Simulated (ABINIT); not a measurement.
**MgO: single-point calculation**

The run: single-point calculation of MgO (Fm-3m, 2 atoms in the cell). Method and program: Kohn-Sham DFT of a periodic cell, PBE, JTH PAW PBE v2.0, no spin polarisation (ABINIT 10.8.3).

The structure derives from a Materials Project entry.

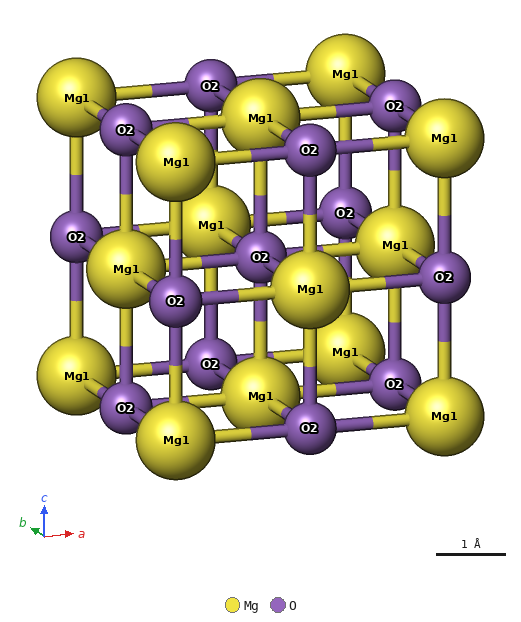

The structure as given in the input (ball-and-stick view of the cell 4 times as large as that of the calculation, set on its symmetry axes, seen slightly off an axis; atoms are numbered from 1 in the order of the input). Near neighbours in the crystal (not all of them lie inside the picture): Mg has 6 O at 2.10 Å; O has 6 Mg at 2.10 Å.

### Input
```
# Pseudopotentials
pp_dirpath "./"
pseudos "Mg.GGA_PBE-JTH.xml, O.GGA_PBE-JTH.xml"

# Structure
acell 5.6041865537 5.6041865537 5.6041865537
rprim
     0.0000000000     0.7071067812     0.7071067812
     0.7071067812     0.0000000000     0.7071067812
     0.7071067812     0.7071067812     0.0000000000
ntypat 2
znucl 12 8
natom 2
typat 1 2
xred
     0.0000000000     0.0000000000     0.0000000000
     0.5000000000     0.5000000000     0.5000000000

# Plane-wave basis
ecut 23.0
pawecutdg 45.0

# k points
kptopt 1
ngkpt 14 14 14
nshiftk 1
shiftk 0.0 0.0 0.0

# Exchange and correlation
ixc 11

# Bands and occupations
nband 12
occopt 3
tsmear 0.00183747

# SCF cycle
nstep 100
tolvrs 1.0e-9

# Output
iomode 3
prtwf 0
prtden 0
prteig 0
prtebands 0
```

Launched with:
```bash
abinit run.abi > log 2>&1
```

### Log
```
.Version 10.8.3 of ABINIT
 Symmetries : space group Fm -3 m (#225); Bravais cF (face-center cubic)
================================================================================
 Values of the parameters that define the memory need of the present run
     intxc =       0    ionmov =       0      iscf =      17    lmnmax =       8
     lnmax =       4     mgfft =      27  mpssoang =       2    mqgrid =    3001
     natom =       2  nloc_mem =       2    nspden =       1   nspinor =       1
    nsppol =       1      nsym =      48    n1xccc =       1    ntypat =       2
    occopt =       3   xclevel =       2
       mpw =         670          nfft =       19683          nkpt =         104
 PAW method is used; the additional fine FFT grid is defined by:
   mgfftf=        36    nfftf =     46656
================================================================================
================================================================================

--------------------------------------------------------------------------------
------------- Echo of variables that govern the present computation ------------
--------------------------------------------------------------------------------
 -outvars: echo values of preprocessed input variables --------
            acell      5.6041865537E+00  5.6041865537E+00  5.6041865537E+00 Bohr
              amu      2.43050000E+01  1.59994000E+01
             ecut      2.30000000E+01 Hartree
                       outvar_i_n : Printing only first  50 k-points.
              ixc          11
                       outvar_i_n : Printing only first  50 k-points.
         kptrlatt       14    0    0      0   14    0      0    0   14
          kptrlen      7.84586118E+01
            natom           2
            nband          12
            ngfft          27      27      27
          ngfftdg          36      36      36
             nkpt         104
            nstep         100
             nsym          48
           ntypat           2
                       prtocc : prtvol=0, do not print more k-points.
           occopt           3
        pawecutdg      4.50000000E+01 Hartree
         pawxcdev           0
           prtden           0
        prtebands           0
           prteig           0
            prtwf           0
            rprim      0.0000000000E+00  7.0710678120E-01  7.0710678120E-01
                       7.0710678120E-01  0.0000000000E+00  7.0710678120E-01
                       7.0710678120E-01  7.0710678120E-01  0.0000000000E+00
          spgroup         225
           tolvrs      1.00000000E-09
           tsmear      1.83747000E-03 Hartree
            typat      1  2
           useylm           1
                       outvars : Printing only first  50 k-points.
           xangst      0.0000000000E+00  0.0000000000E+00  0.0000000000E+00
                       2.0970013913E+00  2.0970013913E+00  2.0970013913E+00
            xcart      0.0000000000E+00  0.0000000000E+00  0.0000000000E+00
                       3.9627583152E+00  3.9627583152E+00  3.9627583152E+00
             xred      0.0000000000E+00  0.0000000000E+00  0.0000000000E+00
                       5.0000000000E-01  5.0000000000E-01  5.0000000000E-01
            znucl       12.00000    8.00000

================================================================================

 chkinp: Checking input parameters for consistency.

================================================================================
== DATASET  1 ==================================================================

--- !DatasetInfo
iteration_state: {dtset: 1, }
dimensions: {natom: 2, nkpt: 104, mband: 12, nsppol: 1, nspinor: 1, nspden: 1, mpw: 670, }
cutoff_energies: {ecut:  23.0, pawecutdg:  45.0, }
electrons: {nelect:   1.60000000E+01, charge:   0.00000000E+00, occopt:   3.00000000E+00, tsmear:   1.83747000E-03, }
meta: {optdriver: 0, ionmov: 0, optcell: 0, iscf: 17, paral_kgb: 0, }
...

 Exchange-correlation functional for the present dataset will be:
  GGA: Perdew-Burke-Ernzerhof functional - ixc=11
  J.P.Perdew, K.Burke, M.Ernzerhof, PRL 77, 3865 (1996)

 Real(R)+Recip(G) space primitive vectors, cartesian coordinates (Bohr,Bohr^-1):
 R(1)=  0.0000000  3.9627583  3.9627583  G(1)= -0.1261747  0.1261747  0.1261747
 R(2)=  3.9627583  0.0000000  3.9627583  G(2)=  0.1261747 -0.1261747  0.1261747
 R(3)=  3.9627583  3.9627583  0.0000000  G(3)=  0.1261747  0.1261747 -0.1261747
 Unit cell volume ucvol=  1.2445798E+02 bohr^3
 Angles (23,13,12)=  6.00000000E+01  6.00000000E+01  6.00000000E+01 degrees

 Coarse grid specifications (used for wave-functions):

 getcut: wavevector=  0.0000  0.0000  0.0000  ngfft=  27  27  27
         ecut(hartree)=     23.000   => boxcut(ratio)=   2.15215

 Fine grid specifications (used for densities):

 getcut: wavevector=  0.0000  0.0000  0.0000  ngfft=  36  36  36
         ecut(hartree)=     45.000   => boxcut(ratio)=   2.12725

--- Pseudopotential description ------------------------------------------------
- pspini: atom type   1  psp file is ./Mg.GGA_PBE-JTH.xml
 Pseudopotential format is: paw10
 basis_size (lnmax)=  4 (lmn_size=  8), orbitals=   0   0   1   1
 Spheres core radius: rc_sph= 1.90157919
 Shapefunction is SIN type: shapef(r)=[sin(pi*r/rshp)/(pi*r/rshp)]**2
 Radius for shape functions =  1.70710089
 Compensation charge density is not taken into account in XC energy/potential

- pspini: atom type   2  psp file is ./O.GGA_PBE-JTH.xml
 Pseudopotential format is: paw10
 basis_size (lnmax)=  4 (lmn_size=  8), orbitals=   0   0   1   1
 Spheres core radius: rc_sph= 1.41465230
 Shapefunction is SIN type: shapef(r)=[sin(pi*r/rshp)/(pi*r/rshp)]**2
 Radius for shape functions =  1.20231231
 Compensation charge density is not taken into account in XC energy/potential

   2.59069307E+02                                ecore*ucvol(ha*bohr**3)
--------------------------------------------------------------------------------

================================================================================

--- !BeginCycle
iteration_state: {dtset: 1, }
solver: {iscf: 17, nstep: 100, nline: 4, wfoptalg: 10, }
tolerances: {tolvrs: 1.00E-09, }
...

     iter   Etot(hartree)      deltaE(h)  residm     nres2
 ETOT  1  -78.046801151433    -7.805E+01 1.465E+01 1.269E+01
 ETOT  2  -79.857089021280    -1.810E+00 9.729E-02 3.496E+00
 ETOT  3  -79.843951526347     1.314E-02 9.742E-03 8.769E-01
 ETOT  4  -79.843519020874     4.325E-04 1.997E-02 6.995E-02
 ETOT  5  -79.843587142624    -6.812E-05 8.920E-04 3.106E-03
 ETOT  6  -79.843602100169    -1.496E-05 7.898E-04 9.921E-04
 ETOT  7  -79.843597609859     4.490E-06 9.888E-04 5.070E-05
 ETOT  8  -79.843597510403     9.946E-08 3.277E-04 1.564E-05
 ETOT  9  -79.843597518289    -7.886E-09 3.961E-04 4.890E-06
 ETOT 10  -79.843597512233     6.056E-09 2.379E-04 2.033E-06
 ETOT 11  -79.843597510239     1.993E-09 2.542E-04 1.091E-07
 ETOT 12  -79.843597510170     6.943E-11 1.772E-04 6.295E-08
 ETOT 13  -79.843597510124     4.619E-11 1.262E-04 3.833E-09
 ETOT 14  -79.843597510123     1.037E-12 9.576E-05 6.194E-10

 At SCF step   14       nres2   =  6.19E-10 < tolvrs=  1.00E-09 =>converged.

 Cartesian components of stress tensor (hartree/bohr^3)
  sigma(1 1)= -2.40271098E-04  sigma(3 2)=  0.00000000E+00
  sigma(2 2)= -2.40271098E-04  sigma(3 1)=  0.00000000E+00
  sigma(3 3)= -2.40271098E-04  sigma(2 1)=  0.00000000E+00

--- !ResultsGS
iteration_state: {dtset: 1, }
comment   : Summary of ground state results
lattice_vectors:
- [  0.0000000,   3.9627583,   3.9627583, ]
- [  3.9627583,   0.0000000,   3.9627583, ]
- [  3.9627583,   3.9627583,   0.0000000, ]
lattice_lengths: [   5.60419,    5.60419,    5.60419, ]
lattice_angles: [ 60.000,  60.000,  60.000, ] # degrees, (23, 13, 12)
lattice_volume:   1.2445798E+02
convergence: {deltae:  1.037E-12, res2:  6.194E-10, residm:  9.576E-05, diffor: null, }
etotal    :  -7.98435975E+01
entropy   :   0.00000000E+00
fermie    :   3.17541391E-01
cartesian_stress_tensor: # hartree/bohr^3
- [ -2.40271098E-04,   0.00000000E+00,   0.00000000E+00, ]
- [  0.00000000E+00,  -2.40271098E-04,   0.00000000E+00, ]
- [  0.00000000E+00,   0.00000000E+00,  -2.40271098E-04, ]
pressure_GPa:   7.0690E+00
xred      :
- [  0.0000E+00,   0.0000E+00,   0.0000E+00, Mg]
- [  5.0000E-01,   5.0000E-01,   5.0000E-01,  O]
cartesian_forces: # hartree/bohr
- [ -0.00000000E+00,  -0.00000000E+00,  -0.00000000E+00, ]
- [ -0.00000000E+00,  -0.00000000E+00,  -0.00000000E+00, ]
force_length_stats: {min:   0.00000000E+00, max:   0.00000000E+00, mean:   0.00000000E+00, }
...

 Integrated electronic density in atomic spheres:
 ------------------------------------------------
 Atom  Sphere_radius  Integrated_density
    1        1.90158          8.30130519
    2        1.41465          4.60370686

================================================================================

 ----iterations are completed or convergence reached----

 Mean square residual over all n,k,spin=   15.549E-08; max=  95.763E-06
 reduced coordinates (array xred) for    2 atoms
       0.000000000000      0.000000000000      0.000000000000
       0.500000000000      0.500000000000      0.500000000000
 rms dE/dt=  0.0000E+00; max dE/dt=  0.0000E+00; dE/dt below (all hartree)
    1       0.000000000000      0.000000000000      0.000000000000
    2       0.000000000000      0.000000000000      0.000000000000

 cartesian coordinates (angstrom) at end:
    1      0.00000000000000     0.00000000000000     0.00000000000000
    2      2.09700139131405     2.09700139131405     2.09700139131405

 cartesian forces (hartree/bohr) at end:
    1     -0.00000000000000    -0.00000000000000    -0.00000000000000
    2     -0.00000000000000    -0.00000000000000    -0.00000000000000
 frms,max,avg= 0.0000000E+00 0.0000000E+00   0.000E+00  0.000E+00  0.000E+00 h/b

 cartesian forces (eV/Angstrom) at end:
    1     -0.00000000000000    -0.00000000000000    -0.00000000000000
    2     -0.00000000000000    -0.00000000000000    -0.00000000000000
 frms,max,avg= 0.0000000E+00 0.0000000E+00   0.000E+00  0.000E+00  0.000E+00 e/A
 length scales=  5.604186553700  5.604186553700  5.604186553700 bohr
              =  2.965607807855  2.965607807855  2.965607807855 angstroms
 Fermi (or HOMO) energy (hartree) =   0.31754   Average Vxc (hartree)=  -0.39883
 Eigenvalues (hartree) for nkpt= 104  k points:
 kpt#   1, nband= 12, wtk=  0.00036, kpt=  0.0000  0.0000  0.0000 (reduced coord)
  -2.44688   -1.22385   -1.22385   -1.22385   -0.42998    0.20640    0.20640    0.20640
   0.38484    0.78995    0.78995    0.78995
      occupation numbers for kpt#   1
   2.00000    2.00000    2.00000    2.00000    2.00000    2.00000    2.00000    2.00000
   0.00000    0.00000    0.00000    0.00000
 prteigrs : prtvol=0 or 1, do not print more k-points.

--- !EnergyTerms
iteration_state     : {dtset: 1, }
comment             : Components of total free energy in Hartree
kinetic             :  1.13134652287161E+01
hartree             :  1.44742992035678E+01
xc                  : -4.27559732533339E+00
Ewald energy        : -4.75873828440363E+01
psp_core            :  2.08158049957905E+00
local_psp           : -4.77916839005031E+01
PAW spherical_terms : -8.05827324942366E+00
internal            : -7.98435923874335E+01
'-kT*entropy'       :  1.25327346604707E-15
total_energy        : -7.98435923874335E+01
total_energy_eV     : -2.17265483172112E+03
...

--- !EnergyTermsDC
iteration_state     : {dtset: 1, }
comment             : '"Double-counting" decomposition of free energy'
band_energy         : -1.22119414047390E+01
Ewald energy        : -4.75873828440363E+01
psp_core            :  2.08158049957905E+00
xc_dc               : -1.31969238799707E+01
PAW spherical_terms : -8.92892988095563E+00
internal            : -7.98435975101227E+01
'-kT*entropy'       :  1.25327346604707E-15
total_energy_dc     : -7.98435975101227E+01
total_energy_dc_eV  : -2.17265497111659E+03
...

--- !EnergyTermsWithPAWCore
iteration_state     : {dtset: 1, }
comment             : 'Components of total free energy, including PAW core contributions'
Total energy        : -2.75715194546204E+02
Total energy DC     : -2.75715199668893E+02
Total energy (eV)   : -7.50259265268255E+03
Total energy DC (eV): -7.50259279207802E+03
...

 Cartesian components of stress tensor (hartree/bohr^3)
  sigma(1 1)= -2.40271098E-04  sigma(3 2)=  0.00000000E+00
  sigma(2 2)= -2.40271098E-04  sigma(3 1)=  0.00000000E+00
  sigma(3 3)= -2.40271098E-04  sigma(2 1)=  0.00000000E+00

-Cartesian components of stress tensor (GPa)         [Pressure=  7.0690E+00 GPa]
- sigma(1 1)= -7.06901975E+00  sigma(3 2)=  0.00000000E+00
- sigma(2 2)= -7.06901975E+00  sigma(3 1)=  0.00000000E+00
- sigma(3 3)= -7.06901975E+00  sigma(2 1)=  0.00000000E+00

== END DATASET(S) ==============================================================
================================================================================

 -outvars: echo values of variables after computation  --------
            acell      5.6041865537E+00  5.6041865537E+00  5.6041865537E+00 Bohr
           etotal     -7.9843597510E+01
            fcart     -0.0000000000E+00 -0.0000000000E+00 -0.0000000000E+00
                      -0.0000000000E+00 -0.0000000000E+00 -0.0000000000E+00
            rprim      0.0000000000E+00  7.0710678120E-01  7.0710678120E-01
                       7.0710678120E-01  0.0000000000E+00  7.0710678120E-01
                       7.0710678120E-01  7.0710678120E-01  0.0000000000E+00
           strten     -2.4027109760E-04 -2.4027109760E-04 -2.4027109760E-04
                       0.0000000000E+00  0.0000000000E+00  0.0000000000E+00
           xangst      0.0000000000E+00  0.0000000000E+00  0.0000000000E+00
                       2.0970013913E+00  2.0970013913E+00  2.0970013913E+00
             xred      0.0000000000E+00  0.0000000000E+00  0.0000000000E+00
                       5.0000000000E-01  5.0000000000E-01  5.0000000000E-01
 Calculation completed.
```

### Summary

```tsv
quantity	value
outcome	converged
space group (tolerance 0.01 Å)	Fm-3m (225)
electrons treated	16
free energy	−2172.6550 eV
Fermi energy	8.641 eV
gap on the k-point mesh	4.86 eV
pressure	7.07 GPa
largest force (length of the vector)	under 0.001 eV/Å
hardware	1 thread of Arm Neoverse V1, 24 GiB of memory available, shared host
wall time	32 s
peak memory	0.12 GiB
```

### Remarks

The cell is under a pressure of 7.1 GPa at this level, so it is not at its volume of zero pressure.
